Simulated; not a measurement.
Geometry relaxation, with input and output: SnGe5 (part 1 of 2)

- system: SnGe5 (Imm2, 6 atoms in the cell)
- method: DFT r2SCAN, scalar-relativistic, plane waves, PAW, no spin polarisation

The structure derives from a Materials Project entry. It belongs to a series of runs on one base structure; here: 1 of 6 Ge sites taken by Sn, cell and atoms relaxed. Figures and captions count atoms from 1; the log counts them from 0 in places.

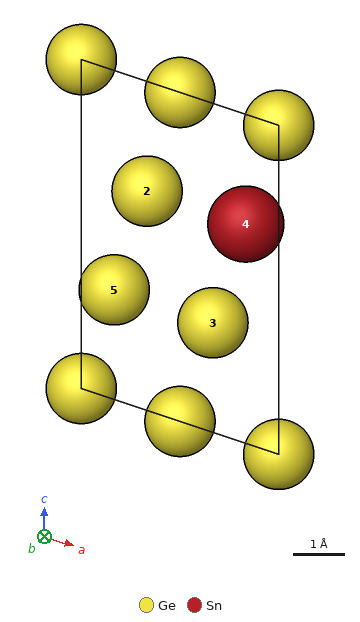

Fig. 1: The starting structure (spheres-only view of the cell of the calculation, along the b axis; atoms are numbered from 1 in the order of the input). An atom can appear more than once, as a periodic image.

Input file
```yaml
crystal:
  lattice:
    - [0.0, 2.9118234281, -2.9118234281]
    - [5.8236468561, 0.0, 0.0]
    - [-2.9118234281, -5.8236468561, -2.9118234281]
  atoms:
    - { symbol: Ge, position: [0.0, 0.5, 0.0] }
    - { symbol: Ge, position: [0.3333333333, 0.8333333333, 0.6666666667] }
    - { symbol: Ge, position: [0.6666666667, 0.1666666667, 0.3333333333] }
    - { symbol: Sn, position: [0.8333333333, 0.5833333333, 0.6666666667] }
    - { symbol: Ge, position: [0.1666666667, 0.9166666667, 0.3333333333] }
    - { symbol: Ge, position: [0.5, 0.25, 0.0] }
basis:
  ecutwfc: 500
kpoints:
  mp_grid: { grid: [10, 10, 10] }
hamiltonian:
  xc: r2scan
scf:
  occupations: { method: gaussian, width: 0.1 }
output:
  forces: true
  stress: true
  eigenvalues: true
relax:
  adjacent_minimum: "off"
  f_tol: 0.015
  max_steps: 60
  cell: { stress_tol: 0.15 }
```

Machine: 1 thread of AMD EPYC (Zen 5), 64 GiB of memory available, shared host.

Launched with:
```bash
dft run input.yaml --threads 1 --pin off --max-ram 2560MiB --backend cpu --events-out ev --progress --plain --runs-dir out
```

The program's output
```
Engine: dft, x86_64-unknown-linux-gnu
Pseudopotentials: kind: paw
Pseudopotential: Ge, paw, valence charge 14, recommended cutoff 500 eV (meta_gga), Ge.paw
Pseudopotential: Sn, paw, valence charge 14, recommended cutoff 500 eV (meta_gga), Sn.paw
Functional definition: r2SCAN
  parameter k0 = 0.174
  parameter k1 = 0.065
  parameter a1 = 4.9479
  exchange = r2scan_x(k0 = k0, k1 = k1, a1 = a1)
  correlation = r2scan_c
Crystal: 6 atoms, lattice volume = 148.131 Å³
Basis set: ecut = 500 eV, 3711 PW (Γ), exchange–correlation on 128×180×216 points (64 copies of the dense FFT grid, shifted against one another)
Bands: 51, of which v1, the nominal top of the filled ones, is band 42 counted from 1 (41 counted from 0)
Symmetry: 4 space group operations
Space group: Imm2 (ITA 44), of the structure as read, at distance tolerance 5.3e-5 Å
k-points: 171 of 1000 (time reversal used)
Non-local potential: Ge, projectors of the file, l = 0: 2, l = 1: 2, l = 2: 3, l = 3: 1
Non-local potential: Sn, projectors of the file, l = 0: 2, l = 1: 2, l = 2: 2, l = 3: 2
PAW form: soft (Blöchl's): semilocal exchange-correlation on the pseudo side does not see the compensation charge
PAW frozen core: Ge, regenerated for the run's functional (the file was generated under x = pbe(κ = 0.804, μ = 0.2195149727645171), c = pbe(β = 0.06672455060314922))
PAW frozen core: Sn, regenerated for the run's functional (the file was generated under x = pbe(κ = 0.804, μ = 0.2195149727645171), c = pbe(β = 0.06672455060314922))
PAW one-centre angular grid: Ge, 590 points (default); XC on 160 Gauss nodes
PAW one-centre angular grid: Sn, 590 points (default); XC on 249 of its mesh's 2787 points in the sphere
Initial density: superposition of atomic densities (neutral atoms: chi_scale 0, normalization atom), corrected by the library's trained network
Initial wavefunctions: pseudopotential atomic-orbital guess
Functional: x = r2scan, c = r2scan; τ floored in thin density (d = 2e-4 eV/Å³)
SCF iter   1: F=—  HF=-27552.700743 eV  |F-HF|=—  |Δ(HF+E_count)|=         —  Δρ=5.91e-3  dr2=1.79e-2  dr2_τ=1.44e-2  ethr=1.77e-3  ⟨swp⟩=7.4  Hψ=33297  notcnv=0  defer=7
preconditioner: auto → Resta (q_TF=auto, 2.482 Å⁻¹)  ε∞=2.5  [insulator: Δε(μ)=0.237 eV  Ē_g=22.930 eV  σ=0.100 eV  W_gap=0.76  n_scr=38 (ndim 8)  ℏωp=28.0 eV  f_vac=0.082  D(μ)=0.04/eV (n_scr^D=0)  ε∞_Penn≈2.5]
SCF iter   2: F=—  HF=-27552.724733 eV  |F-HF|=—  |Δ(HF+E_count)|=   2.40e-2  Δρ=1.61e-3  dr2=1.66e-3  dr2_τ=5.79e-5  ethr=2.14e-5  ⟨swp⟩=2.0  Hψ=18305  notcnv=0  defer=502
SCF iter   3: F=—  HF=-27552.724963 eV  |F-HF|=—  |Δ(HF+E_count)|=   2.29e-4  Δρ=1.05e-3  dr2=6.33e-4  dr2_τ=8.17e-6  ethr=1.98e-6  ⟨swp⟩=2.0  Hψ=15405  notcnv=0  defer=502
SCF iter   4: F=—  HF=-27552.725028 eV  |F-HF|=—  |Δ(HF+E_count)|=   6.52e-5  Δρ=1.75e-4  dr2=2.37e-5  dr2_τ=3.06e-7  ethr=7.53e-7  ⟨swp⟩=2.0  Hψ=9209  notcnv=0  defer=502
SCF iter   5: F=—  HF=-27552.725038 eV  |F-HF|=—  |Δ(HF+E_count)|=   1.00e-5  Δρ=2.24e-5  dr2=7.74e-7  dr2_τ=1.53e-8  ethr=2.83e-8  ⟨swp⟩=2.0  Hψ=11127  notcnv=0  defer=502
SCF iter   6: F=-27552.725038 eV  HF=-27552.725038 eV  |F-HF|=4.51e-8  |Δ(HF+E_count)|=   4.05e-7  Δρ=7.06e-6  dr2=9.01e-8  dr2_τ=1.37e-9  ethr=1.19e-10  ⟨swp⟩=10.4  Hψ=41444  notcnv=0
SCF 1 converged in 6 iterations: F = -27552.725038 eV  dr2 = 9.01e-8
  greatest PAW one-centre occupation: 0.998 electrons in one spin orbital (limit 2), on the Ge atom at site 0 (counted from 0), in its partial waves of l = 2
relax step   1: F+E_penalty+E_count = -27552.72503808 eV  Δ(F+E_penalty+E_count) = +0.000e0 eV  max|allowed force component| = 1.566e0 eV/Å  Δτ_max = 0.0000 Å  P = +0.935 GPa  Ω = 148.131 Å³  (6 SCF iters, dr2 threshold 1.00e-7 eV, accepted)
Crystal: 6 atoms, lattice volume = 150.304 Å³
Basis set: ecut = 500 eV, 3795 PW (Γ), exchange–correlation on 128×180×216 points (64 copies of the dense FFT grid, shifted against one another)
Initial density: handed on by an earlier stage of this run
Initial wavefunctions: those handed on with the density
iter 1 solved again at ethr=9.34e-5 eV; its pass at ethr=3.10e-3 eV (dr2=7.84e-2 eV) is discarded
SCF iter   1: F=—  HF=-27552.465557 eV  |F-HF|=—  |Δ(HF+E_count)|=         —  Δρ=1.03e-2  dr2=7.94e-2  dr2_τ=3.29e-1  ethr=9.34e-5  ⟨swp⟩=1.1  Hψ=42505  notcnv=0
preconditioner: auto → Resta (q_TF=auto, 2.476 Å⁻¹)  ε∞=2.5  [insulator: Δε(μ)=0.163 eV  Ē_g=22.770 eV  σ=0.100 eV  W_gap=0.66  n_scr=38 (ndim 8)  ℏωp=27.8 eV  f_vac=0.083  D(μ)=0.05/eV (n_scr^D=0)  ε∞_Penn≈2.5]
SCF iter   2: F=—  HF=-27552.962281 eV  |F-HF|=—  |Δ(HF+E_count)|=   4.97e-1  Δρ=6.10e-3  dr2=2.18e-2  dr2_τ=3.00e-4  ethr=9.34e-5  ⟨swp⟩=3.6  Hψ=21068  notcnv=0  defer=1
SCF iter   3: F=—  HF=-27552.969051 eV  |F-HF|=—  |Δ(HF+E_count)|=   6.77e-3  Δρ=2.77e-3  dr2=5.11e-3  dr2_τ=4.91e-5  ethr=2.59e-5  ⟨swp⟩=1.0  Hψ=8718  notcnv=0  defer=1
SCF iter   4: F=—  HF=-27552.971855 eV  |F-HF|=—  |Δ(HF+E_count)|=   2.80e-3  Δρ=3.36e-4  dr2=1.88e-4  dr2_τ=2.78e-6  ethr=6.08e-6  ⟨swp⟩=2.0  Hψ=10770  notcnv=0  defer=1
SCF iter   5: F=—  HF=-27552.971756 eV  |F-HF|=—  |Δ(HF+E_count)|=   9.88e-5  Δρ=1.49e-4  dr2=1.90e-5  dr2_τ=2.95e-7  ethr=2.24e-7  ⟨swp⟩=2.0  Hψ=15901  notcnv=0  defer=1
SCF iter   6: F=—  HF=-27552.971771 eV  |F-HF|=—  |Δ(HF+E_count)|=   1.48e-5  Δρ=3.42e-5  dr2=1.87e-6  dr2_τ=1.89e-8  ethr=2.26e-8  ⟨swp⟩=2.0  Hψ=15901  notcnv=0  defer=1
SCF iter   7: F=-27552.971772 eV  HF=-27552.971772 eV  |F-HF|=2.65e-8  |Δ(HF+E_count)|=   7.94e-7  Δρ=1.08e-5  dr2=1.92e-7  dr2_τ=2.14e-9  ethr=7.14e-10  ⟨swp⟩=7.1  Hψ=34293  notcnv=0
SCF 2 converged in 7 iterations: F = -27552.971772 eV  dr2 = 1.92e-7
  greatest PAW one-centre occupation: 0.998 electrons in one spin orbital (limit 2), on the Ge atom at site 5 (counted from 0), in its partial waves of l = 2
relax step   2: F+E_penalty+E_count = -27552.97177212 eV  Δ(F+E_penalty+E_count) = -2.467e-1 eV  max|allowed force component| = 4.338e-1 eV/Å  Δτ_max = 0.1927 Å  P = -0.865 GPa  Ω = 150.304 Å³  energy of the carried Pulay correction = -5.466e-4 eV  (7 SCF iters, dr2 threshold 6.00e-7 eV, accepted)
Crystal: 6 atoms, lattice volume = 148.893 Å³
Basis set: ecut = 500 eV, 3763 PW (Γ), exchange–correlation on 128×180×216 points (64 copies of the dense FFT grid, shifted against one another)
iter 1 solved again at ethr=3.56e-6 eV; its pass at ethr=3.10e-3 eV (dr2=2.99e-3 eV) is discarded
SCF iter   1: F=—  HF=-27552.977189 eV  |F-HF|=—  |Δ(HF+E_count)|=         —  Δρ=2.16e-3  dr2=2.85e-3  dr2_τ=1.51e-2  ethr=3.56e-6  ⟨swp⟩=2.4  Hψ=40378  notcnv=0
preconditioner: auto → Resta (q_TF=auto, 2.480 Å⁻¹)  ε∞=2.5  [insulator: Δε(μ)=0.183 eV  Ē_g=22.773 eV  σ=0.100 eV  W_gap=0.62  n_scr=38 (ndim 8)  ℏωp=27.9 eV  f_vac=0.073  D(μ)=0.04/eV (n_scr^D=0)  ε∞_Penn≈2.5]
SCF iter   2: F=—  HF=-27552.999120 eV  |F-HF|=—  |Δ(HF+E_count)|=   2.19e-2  Δρ=1.32e-3  dr2=1.03e-3  dr2_τ=1.02e-5  ethr=3.40e-6  ⟨swp⟩=2.0  Hψ=12619  notcnv=0
SCF iter   3: F=—  HF=-27552.999436 eV  |F-HF|=—  |Δ(HF+E_count)|=   3.17e-4  Δρ=3.90e-4  dr2=1.28e-4  dr2_τ=1.13e-6  ethr=1.23e-6  ⟨swp⟩=1.8  Hψ=10100  notcnv=0
SCF iter   4: F=—  HF=-27552.999496 eV  |F-HF|=—  |Δ(HF+E_count)|=   6.01e-5  Δρ=7.51e-5  dr2=8.16e-6  dr2_τ=1.28e-7  ethr=1.52e-7  ⟨swp⟩=2.6  Hψ=15607  notcnv=0
SCF iter   5: F=—  HF=-27552.999490 eV  |F-HF|=—  |Δ(HF+E_count)|=   5.93e-6  Δρ=3.35e-5  dr2=1.42e-6  dr2_τ=1.24e-8  ethr=9.71e-9  ⟨swp⟩=2.0  Hψ=15904  notcnv=0
SCF iter   6: F=-27552.999491 eV  HF=-27552.999491 eV  |F-HF|=2.17e-8  |Δ(HF+E_count)|=   2.74e-7  Δρ=8.53e-6  dr2=1.34e-7  dr2_τ=1.51e-9  ethr=7.14e-10  ⟨swp⟩=6.2  Hψ=32289  notcnv=0
SCF 3 converged in 6 iterations: F = -27552.999491 eV  dr2 = 1.34e-7
relax step   3: F+E_penalty+E_count = -27552.99949075 eV  Δ(F+E_penalty+E_count) = -2.772e-2 eV  max|allowed force component| = 4.293e-2 eV/Å  Δτ_max = 0.0418 Å  P = -0.230 GPa  Ω = 148.893 Å³  energy of the carried Pulay correction = -1.925e-4 eV  (6 SCF iters, dr2 threshold 6.00e-7 eV, accepted)
Crystal: 6 atoms, lattice volume = 148.357 Å³
Basis set: ecut = 500 eV, 3719 PW (Γ), exchange–correlation on 128×180×216 points (64 copies of the dense FFT grid, shifted against one another)
iter 1 solved again at ethr=1.69e-7 eV; its pass at ethr=3.10e-3 eV (dr2=1.42e-4 eV) is discarded
SCF iter   1: F=—  HF=-27552.999471 eV  |F-HF|=—  |Δ(HF+E_count)|=         —  Δρ=4.03e-4  dr2=1.26e-4  dr2_τ=5.81e-4  ethr=1.69e-7  ⟨swp⟩=2.7  Hψ=38119  notcnv=0
preconditioner: auto → Resta (q_TF=auto, 2.482 Å⁻¹)  ε∞=2.5  [insulator: Δε(μ)=0.188 eV  Ē_g=22.784 eV  σ=0.100 eV  W_gap=0.62  n_scr=38 (ndim 8)  ℏωp=27.9 eV  f_vac=0.074  D(μ)=0.04/eV (n_scr^D=0)  ε∞_Penn≈2.5]
SCF iter   2: F=—  HF=-27553.000503 eV  |F-HF|=—  |Δ(HF+E_count)|=   1.03e-3  Δρ=2.46e-4  dr2=4.48e-5  dr2_τ=4.79e-7  ethr=1.50e-7  ⟨swp⟩=3.0  Hψ=17857  notcnv=0
SCF iter   3: F=—  HF=-27553.000517 eV  |F-HF|=—  |Δ(HF+E_count)|=   1.33e-5  Δρ=6.38e-5  dr2=5.12e-6  dr2_τ=7.30e-8  ethr=5.33e-8  ⟨swp⟩=2.1  Hψ=9715  notcnv=0
SCF iter   4: F=—  HF=-27553.000518 eV  |F-HF|=—  |Δ(HF+E_count)|=   1.41e-6  Δρ=1.61e-5  dr2=2.63e-7  dr2_τ=4.47e-9  ethr=6.10e-9  ⟨swp⟩=2.0  Hψ=14041  notcnv=0
SCF iter   5: F=-27553.000518 eV  HF=-27553.000518 eV  |F-HF|=3.26e-8  |Δ(HF+E_count)|=   4.88e-8  Δρ=7.07e-6  dr2=6.56e-8  dr2_τ=6.83e-10  ethr=2.84e-10  ⟨swp⟩=5.5  Hψ=31246  notcnv=0
SCF 4 converged in 5 iterations: F = -27553.000518 eV  dr2 = 6.56e-8
  greatest PAW one-centre occupation: 0.998 electrons in one spin orbital (limit 2), on the Ge atom at site 4 (counted from 0), in its partial waves of l = 2
relax step   4: F+E_penalty+E_count = -27553.00051789 eV  Δ(F+E_penalty+E_count) = -1.027e-3 eV  max|allowed force component| = 2.910e-3 eV/Å  Δτ_max = 0.0065 Å  P = +0.010 GPa  Ω = 148.357 Å³  energy of the carried Pulay correction = -5.715e-5 eV  (5 SCF iters, dr2 threshold 2.38e-7 eV, accepted)
Initial wavefunctions: pseudopotential atomic-orbital guess (no wavefunctions were taken with the density)
iter 1 solved again at ethr=2.26e-7 eV; its pass at ethr=3.10e-3 eV (dr2=1.89e-4 eV) is discarded
SCF iter   1: F=—  HF=-27553.000539 eV  |F-HF|=—  |Δ(HF+E_count)|=         —  Δρ=4.91e-5  dr2=1.30e-7  dr2_τ=6.20e-9  ethr=2.26e-7  ⟨swp⟩=3.0  Hψ=51955  notcnv=0
eigensolver tolerance schedule: the retry pair's looser diagonalisation over-reported the residual by 1461.20 of it (diagonalisation noise at 0.12 of the residual, at the tolerance the schedule requests for it); recorded, not acted on — ethr = c·dr2/N_el stays at c = 1.0e-1
preconditioner: auto → Resta (q_TF=auto, 2.482 Å⁻¹)  ε∞=2.5  [insulator: Δε(μ)=0.192 eV  Ē_g=22.782 eV  σ=0.100 eV  W_gap=0.63  n_scr=38 (ndim 8)  ℏωp=27.9 eV  f_vac=0.075  D(μ)=0.04/eV (n_scr^D=0)  ε∞_Penn≈2.5]
SCF iter   2: F=—  HF=-27553.000573 eV  |F-HF|=—  |Δ(HF+E_count)|=   3.39e-5  Δρ=2.47e-5  dr2=3.31e-8  dr2_τ=1.97e-7  ethr=1.54e-10  ⟨swp⟩=3.0  Hψ=16883  notcnv=0
SCF iter   3: F=—  HF=-27553.000579 eV  |F-HF|=—  |Δ(HF+E_count)|=   5.82e-6  Δρ=4.85e-6  dr2=3.76e-9  dr2_τ=7.06e-9  ethr=3.94e-11  ⟨swp⟩=2.0  Hψ=12657  notcnv=0
SCF iter   4: F=-27553.000579 eV  HF=-27553.000579 eV  |F-HF|=5.31e-10  |Δ(HF+E_count)|=   2.21e-7  Δρ=6.05e-7  dr2=3.75e-10  dr2_τ=4.76e-11  ethr=1.00e-12  ⟨swp⟩=4.3  Hψ=40713  notcnv=0
SCF 5 converged in 4 iterations: F = -27553.000579 eV  dr2 = 3.75e-10
relax step   5: F+E_penalty+E_count = -27553.00057897 eV  Δ(F+E_penalty+E_count) = -6.108e-5 eV  max|allowed force component| = 2.850e-3 eV/Å  Δτ_max = 0.0000 Å  P = +0.010 GPa  Ω = 148.357 Å³  stress off target by 4.92e-2 GPa  SCF on the basis re-selected at this cell (its energy is not comparable with the rows above)  (4 SCF iters)
```

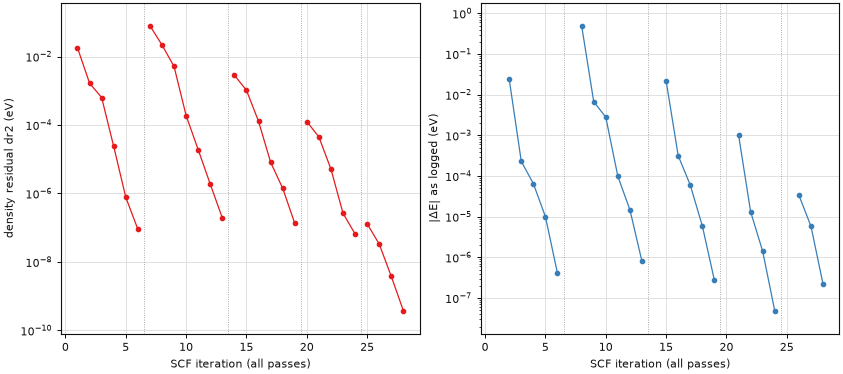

Fig. 2: Convergence of the self-consistent field: density residual dr2 and size of the energy change against the SCF iteration. The dotted lines part the SCF passes of the relaxation: geometry steps, rejected trials and re-solves on a re-selected basis. The 5 passes take 4 to 7 iterations each, 28 in all.

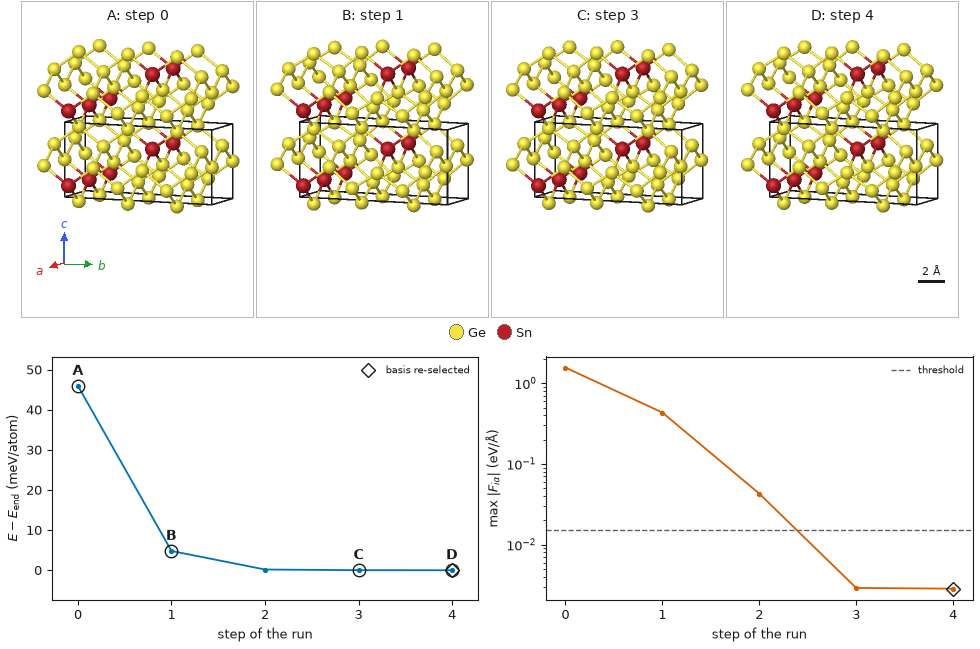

Fig. 3: Frames of the relaxation (ball-and-stick view of the cell 2 times as large as that of the calculation, set on its symmetry axes, repeated 2 × 1 × 2, seen slightly off an axis) above the curves, on which the letters mark them (the first geometry is step 0 here and step 1 in the log).

Timing: the r2SCAN cell relaxation behind this (6 atoms in its input) took 5.6 min of wall time on one thread of AMD EPYC 9R45 (Zen 5). The machine was shared with other jobs. The program was a development build.
